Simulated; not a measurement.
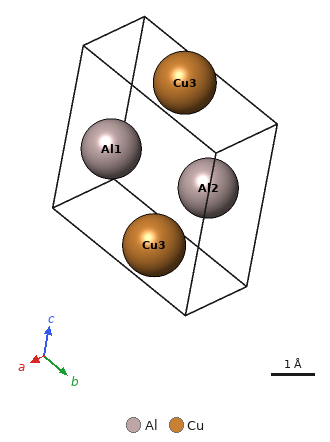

The structure as given in the input (spheres-only view of the cell of the calculation, seen slightly off an axis; atoms are numbered from 1 in the order of the input). An atom can appear more than once, as a periodic image.

## Run report: Al2Cu, single-point calculation

- system: Al2Cu (3 atoms in the cell)
- method: DFT PBEsol, scalar-relativistic, plane waves, PAW, PAW set soft_1, no spin polarisation

The structure derives from a Materials Project entry. Figures and captions count atoms from 1; the log counts them from 0 in places.

### What the program printed
```
Warning: [file] the record states the generating functional pbe (its physics header spells it `PBE`), which answers neither for hamiltonian.xc's functional nor for the pbesol family's — results may be inconsistent (PPs are generated against a specific XC)
Warning: [file] the record states the generating functional pbe (its physics header spells it `PBE`), which answers neither for hamiltonian.xc's functional nor for the pbesol family's — results may be inconsistent (PPs are generated against a specific XC)
Engine: dft, aarch64-unknown-linux-gnu
Pseudopotentials: kind: paw
Pseudopotential: Al, paw, valence charge 3, recommended cutoff 420 eV (normal), [file]
Pseudopotential: Cu, paw, valence charge 19, recommended cutoff 420 eV (normal), [file]
Functional definition: PBEsol
  exchange = pbesol_x
  correlation = pbesol_c
Crystal: 3 atoms, lattice volume = 46.945 Å³
Basis set: ecut = 520 eV, 1243 PW (Γ), exchange–correlation on 64×64×64 points (8 copies of the dense FFT grid, shifted against one another)
Bands: 17, of which v1, the nominal top of the filled ones, is band 13 counted from 1 (12 counted from 0)
Symmetry: 2 space group operations
Space group: Cm (ITA 8), of the structure as read, at distance tolerance 3.6e-5 Å
k-points: 744 of 2744 (time reversal used)
Non-local potential: Al, projectors of the file, l = 0: 2, l = 1: 2, l = 2: 1
Non-local potential: Cu, projectors of the file, l = 0: 3, l = 1: 2, l = 2: 3, l = 3: 1
PAW form: soft (Blöchl's): semilocal exchange-correlation on the pseudo side does not see the compensation charge
PAW frozen core: Al, regenerated for the run's functional, and the local potential with it (the file was generated under x = pbe(κ = 0.804, μ = 0.2195149727645171), c = pbe(β = 0.06672455060314922))
PAW frozen core: Cu, regenerated for the run's functional, and the local potential with it (the file was generated under x = pbe(κ = 0.804, μ = 0.2195149727645171), c = pbe(β = 0.06672455060314922))
PAW one-centre angular grid: Al, 110 points (default); XC on 64 Gauss nodes
PAW one-centre angular grid: Cu, 590 points (default); XC on 64 Gauss nodes
Initial density: superposition of atomic densities (chi_scale 0.1, normalization cell, long waves kept (reshape's long-wave potential 0.00 eV rms))
Initial wavefunctions: pseudopotential atomic-orbital guess
Functional: x = pbesol(κ = 0.804, μ = 0.12345679012345678), c = pbesol(β = 0.046)
SCF iter   1: F=—  HF=-7641.846682 eV  |F-HF|=—  |Δ(HF+E_count)|=         —  Δρ=3.38e-1  dr2=3.64e1  ethr=3.10e-3  ⟨swp⟩=5.3  Hψ=62594  notcnv=0
preconditioner: auto → Kerker (q_TF=auto, 2.456 Å⁻¹)  [metal: Δε(μ)=0.004 eV  Ē_g=7.239 eV  σ=0.150 eV  W_gap=0.02  n_scr=14 (ndim 8)  ℏωp=22.3 eV  f_vac=0.000  D(μ)=1.37/eV (n_scr^D=14)]
SCF iter   2: F=—  HF=-7638.923945 eV  |F-HF|=—  |Δ(HF+E_count)|=    2.92e0  Δρ=1.17e-1  dr2=5.16e0  ethr=3.10e-3  ⟨swp⟩=2.3  Hψ=31380  notcnv=0  defer=128
SCF iter   3: F=—  HF=-7638.340662 eV  |F-HF|=—  |Δ(HF+E_count)|=   5.83e-1  Δρ=5.17e-2  dr2=1.16e0  ethr=3.10e-3  ⟨swp⟩=2.0  Hψ=21505  notcnv=0  defer=143
SCF iter   4: F=—  HF=-7638.196625 eV  |F-HF|=—  |Δ(HF+E_count)|=   1.44e-1  Δρ=1.28e-2  dr2=1.08e-1  ethr=3.10e-3  ⟨swp⟩=2.6  Hψ=18999  notcnv=0  defer=143
SCF iter   5: F=—  HF=-7638.181891 eV  |F-HF|=—  |Δ(HF+E_count)|=   1.47e-2  Δρ=1.18e-3  dr2=3.15e-4  ethr=4.33e-4  ⟨swp⟩=2.6  Hψ=24768  notcnv=0  defer=143
SCF iter   6: F=—  HF=-7638.182612 eV  |F-HF|=—  |Δ(HF+E_count)|=   7.21e-4  Δρ=4.72e-4  dr2=1.24e-4  ethr=1.26e-6  ⟨swp⟩=2.0  Hψ=22198  notcnv=0  defer=143
SCF iter   7: F=—  HF=-7638.182560 eV  |F-HF|=—  |Δ(HF+E_count)|=   5.14e-5  Δρ=2.04e-4  dr2=1.25e-5  ethr=4.96e-7  ⟨swp⟩=2.0  Hψ=18975  notcnv=0  defer=143
SCF iter   8: F=—  HF=-7638.182563 eV  |F-HF|=—  |Δ(HF+E_count)|=   2.36e-6  Δρ=3.12e-5  dr2=7.73e-7  ethr=5.01e-8  ⟨swp⟩=2.0  Hψ=20986  notcnv=0  defer=143
SCF iter   9: F=-7638.182563 eV  HF=-7638.182563 eV  |F-HF|=3.87e-8  |Δ(HF+E_count)|=   1.53e-7  Δρ=1.13e-5  dr2=9.37e-8  ethr=4.00e-10  ⟨swp⟩=10.2  Hψ=92008  notcnv=0
SCF 1 converged in 9 iterations: F = -7638.182563 eV  dr2 = 9.37e-8
  Residual-converged pass: ⟨swp⟩=1.0  Hψ=15625  notcnv=0  max |occ|·‖R‖ = 7.1e-9 eV (tolerance 1.0e-8 eV)  dr2=9.37e-8  dr2_onsite=1.46e-8  max |Δocc| = 5.6e-11
  greatest PAW one-centre occupation: 0.999 electrons in one spin orbital (limit 2), on the Cu atom at site 2 (counted from 0), in its partial waves of l = 0
```

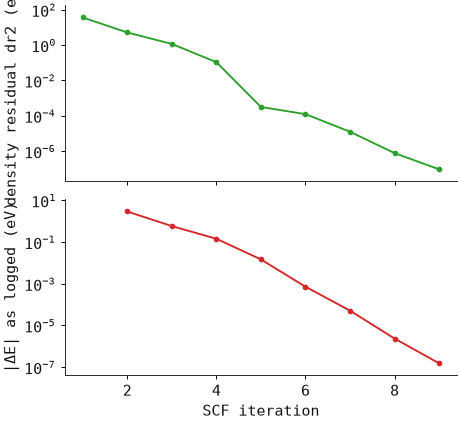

Convergence of the self-consistent field: density residual dr2 and size of the energy change against the SCF iteration. The residual falls at every step.

```
SCF converged after 9 iterations
Free energy (F): -7638.182563 eV
Harris-Foulkes:  -7638.182563 eV  (|F-HF|=3.87e-8)
Internal energy: -7638.172258 eV  (E = F + TS)
E sigma→0 (E₀):  -7638.177411 eV
Entropy (-TS):   -0.010305 eV (-3.435 meV/atom)
Fermi energy:    9.255972 eV
--- Per-component energies (eV) ---
  E_band       = -495.161146
  E_kinetic    = 311.206422
  E_local      = -6349.091004  (includes V_loc(G=0)·N_el)
  E_nonlocal   = 902.515469
  E_hartree    = 2764.050443
  E_xc         = -145.320842
  E_vxc        = -150.139056  (∫ρ·V_xc dr)
  E_paw        = -2687.044503  (= ΣΔE_a)
  E_vpaw       = -737.772516  (= ΣTr[D̂ρ^β])
  E_aug_tail   = 0.000361  (compensation charges beyond the density's cutoff)
  E_ewald      = -2434.733085
  E_core_change = 0.244481  (= ΣΔE_core)
  E_smearing   = -0.010305  (= −TS)
  E_closure    = -0.000000  (closes the sum)
  Σ components = -7638.182563   (vs F -7638.182563, Δ=0.00e0)
--- Forces (eV/Å), atoms counted from 1 ---
  atom   1  Al     1.00762604     0.11874861     0.38512228
  atom   2  Al     1.00762604     0.11874861    -0.38512228
  atom   3  Cu    -2.01525389    -0.23749653     0.00000000
  max |Σ_I F_I| component: 1.80e-6 eV/Å
--- Stress (GPa, compression-positive) ---
        4.251861      -0.346496      -0.000000
       -0.346497      -0.377877       0.000000
       -0.000000       0.000000       3.314121
  P = ⅓ Tr σ = 2.3960 GPa (23.960 kbar)
--- Band table (eV; the first three rows and the last of 744) ---
  k-point 0: bands = ["-104.3791", "-61.8931", "-61.8916", "-61.8574", "-1.0595", "4.5540", "4.6119", "4.6193", "5.1409", "5.1703", "11.5942", "11.6670", "12.1332", "12.2252", "12.6282", "12.7448", "13.8026"]
  k-point 1: bands = ["-104.3791", "-61.8931", "-61.8916", "-61.8574", "-0.9676", "4.5347", "4.6173", "4.6329", "5.1428", "5.1598", "10.8944", "10.9007", "11.7233", "11.8244", "13.5639", "13.5667", "14.3677"]
  k-point 2: bands = ["-104.3791", "-61.8931", "-61.8916", "-61.8574", "-0.6928", "4.4631", "4.6529", "4.6742", "5.1010", "5.1746", "9.9229", "9.9298", "10.8794", "11.0838", "13.2025", "14.9004", "14.9111"]
  k-point 743: bands = ["-104.3791", "-61.8932", "-61.8917", "-61.8574", "3.0547", "3.3336", "4.0501", "5.0607", "5.1180", "5.3252", "5.3396", "7.2434", "7.3440", "9.6400", "10.7181", "18.3217", "19.8493"]
```

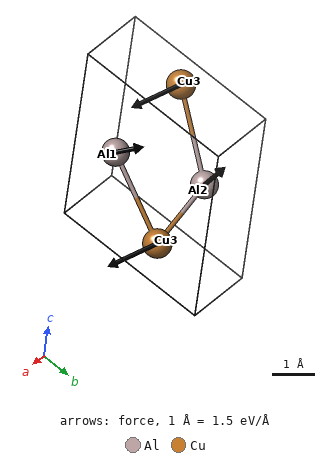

Forces on the atoms as black arrows (ball-and-stick view of the cell of the calculation, seen slightly off an axis; atoms are numbered from 1 in the order of the input). The largest act on Cu3 (2.03 eV/Å); Al1, Al2 (1.09 eV/Å). The geometry is not a stationary point of this energy.

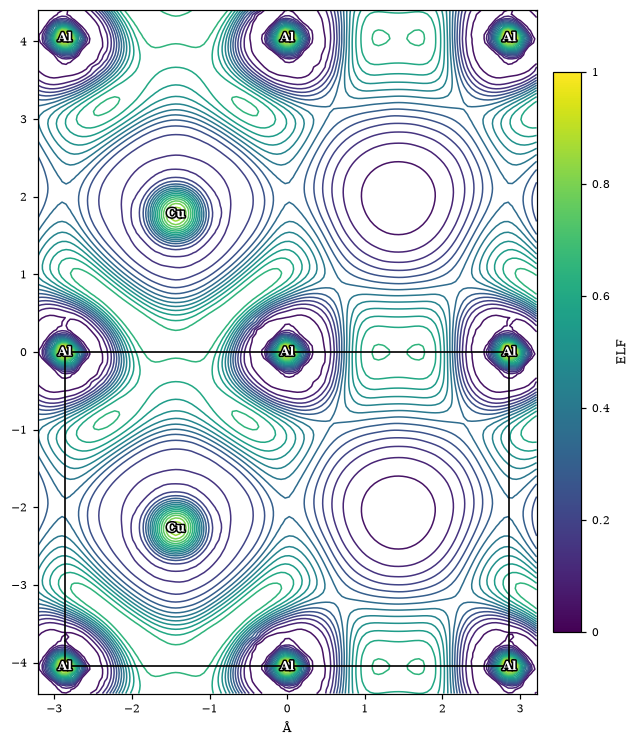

Electron localisation function on the (100) plane of the conventional cell. Al–Cu (2.28 Å): the ELF peaks at about 0.70 between the atoms. The strong features right at Cu lie inside the PAW spheres (semicore, d or f shells) and say nothing about bonding. In a PAW calculation such maps are meaningful between the atoms, not at the nuclei.

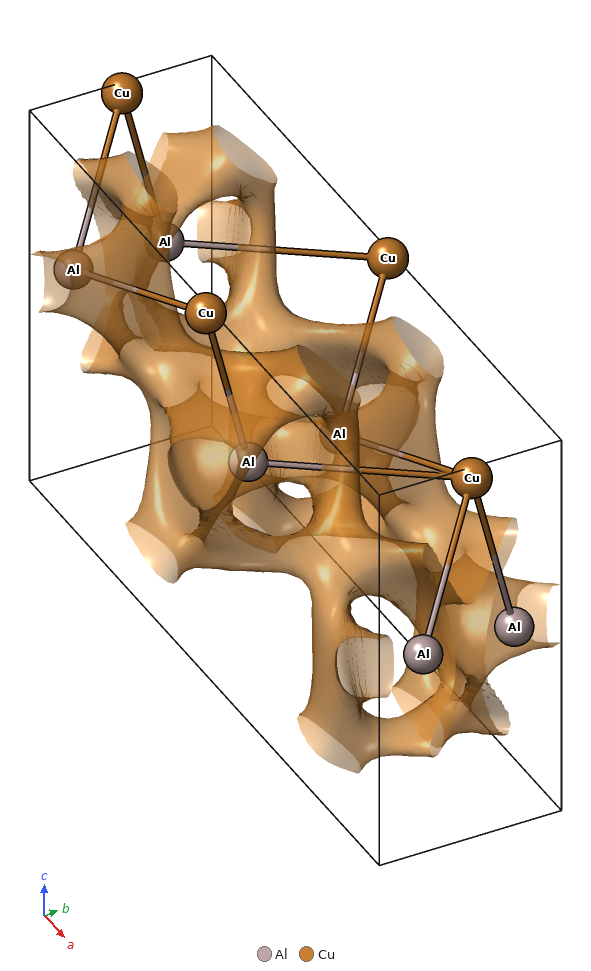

Isosurface of the ELF at 0.6 (orange), seen slightly off an axis. Only the valence region is drawn (cores and ρ < 0.01 e/Å³ removed). Sticks mark near contacts. The outline is the cell set on symmetry axes. The ELF exceeds this value in one network that runs through the whole crystal, counted in one cell of 6 atoms.  Values along some short contacts: Al–Cu (2.28 Å): the ELF peaks at about 0.70 between the atoms. Al–Cu (2.46 Å): the ELF peaks at about 0.70 between the atoms.

This output came from the following input.

### Input file
```yaml
crystal:
  lattice:
    - [-2.0246107077, 2.0246107077, 2.863159453]
    - [2.0246107077, -2.0246107077, 2.863159453]
    - [2.0246107077, 2.0246107077, -2.863159453]
  atoms:
    - { symbol: Al, position: [0.7452850484, 0.2169953386, 0.462280387] }
    - { symbol: Al, position: [0.2452850484, 0.7169953386, 0.462280387] }
    - { symbol: Cu, position: [0.5040039231, 0.5280274617, 0.0320313848] }
basis:
  ecutwfc: 520.0
kpoints:
  mp_grid: { grid: [14, 14, 14] }
hamiltonian:
  xc: pbesol
  pseudopotentials: { kind: paw, paw: { folder: soft_1 } }
scf:
  occupations: { method: gaussian, width: 0.15 }
output:
  forces: true
  stress: true
  eigenvalues: true
  write_density: true
  write_potential: true
  elf: true
  volumetric_format: npy
```

Command:
```bash
dft run input.yaml --threads 2 --pin off --max-ram 4096MiB --backend cpu --events-out ev --progress --plain --runs-dir out
```

### Results in brief

| quantity | value |
| --- | --- |
| outcome | converged |
| space group (tolerance 0.01 Å) | Cm (8) |
| electrons treated | 25 |
| free energy | −7638.1826 eV |
| Fermi energy | 9.256 eV |
| gap on the k-point mesh | none (metallic) |
| pressure | 2.40 GPa |
| largest force (length of the vector) | 2.029 eV/Å |
| hardware | 2 threads of Arm Neoverse N1, 98 GiB of memory available, shared host |
| wall time | 1.9 min (CPU time 3.8 min) |
| peak memory | 1 GiB |

The program warns: the PAW datasets were made with another functional.
